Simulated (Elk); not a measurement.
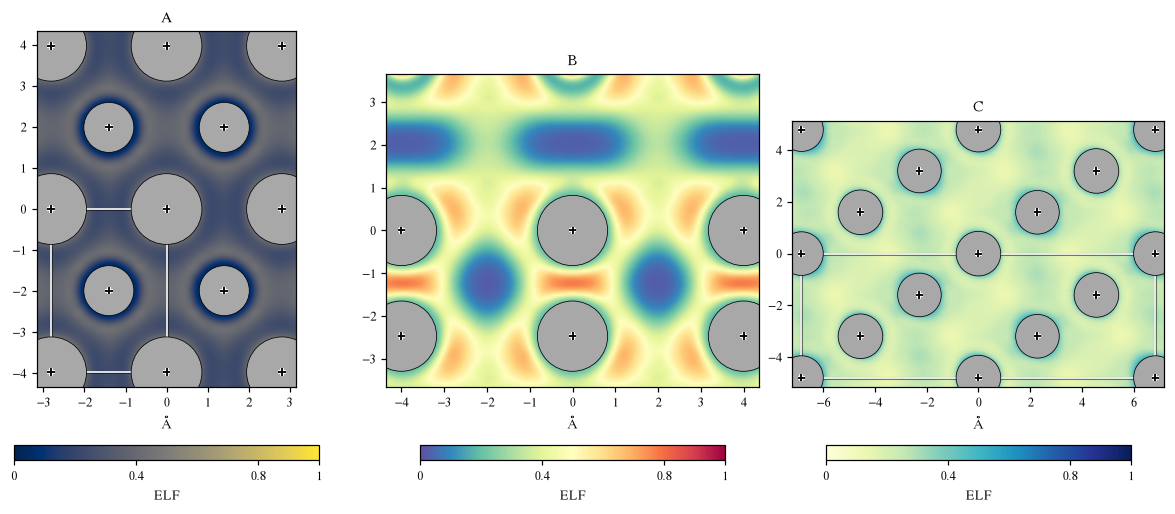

The ELF of 3 systems, each on a plane through atoms (crosses mark nuclei in the plane; grey discs cover the cores).

These are results of Elk 11.2.3 (patched build), Kohn-Sham DFT of a periodic cell, PBE, APW+lo converged, not measurements.

System 1: Ge, the (010) plane of the conventional cell. Space group P6₃/mmc; a structure from a database of computed crystals, not necessarily the ambient phase.

```yaml
crystal:
  lattice:
    - [3.99759, 0.00000, 0.00000]
    - [-1.99879, 3.46201, 0.00000]
    - [0.00000, 0.00000, 6.59938]
  atoms:
    - { symbol: Ge, position: [0.33333, 0.66667, 0.93710] }
    - { symbol: Ge, position: [0.66667, 0.33333, 0.43710] }
    - { symbol: Ge, position: [0.33333, 0.66667, 0.56290] }
    - { symbol: Ge, position: [0.66667, 0.33333, 0.06290] }
```

System 2: PdPt, the (110) plane of the conventional cell. Space group R-3m; a structure from a database of computed crystals, not necessarily the ambient phase.

System 3: BePd, the (011) plane of the conventional cell. Space group Pm-3m.

```
Pd Be
1.0
     2.81300    0.00000    0.00000
     0.00000    2.81300    0.00000
     0.00000    0.00000    2.81300
Pd Be
1 1
Direct
  0.50000 0.50000 0.50000
  0.00000 0.00000 0.00000
```

Match each panel to its system.

Panel A is system 3, BePd: the plane holds Pd and Be. Be–Pd (2.44 Å): the ELF is about 0.30 at the midpoint; no localised pair shows between them. Panel B is system 1, Ge: the plane holds Ge. Ge–Ge (2.47 Å): the ELF peaks at about 0.80 between the atoms (a covalent bond). Panel C is system 2, PdPt: the plane holds Pt and Pd. Pd–Pt (2.78 Å): the ELF is about 0.25 at the midpoint: no shared electron pair shows on this line.

Time and hardware: 3 timed runs behind this (PBE single point; inputs of 2 to 4 atoms) took 15 s to 7.5 min of wall time each, on 4 threads of Arm Neoverse N1 or Intel Xeon 6975P-C (Granite Rapids). Launch command: `OMP_NUM_THREADS=4 elk`. The hosts were shared with other jobs.
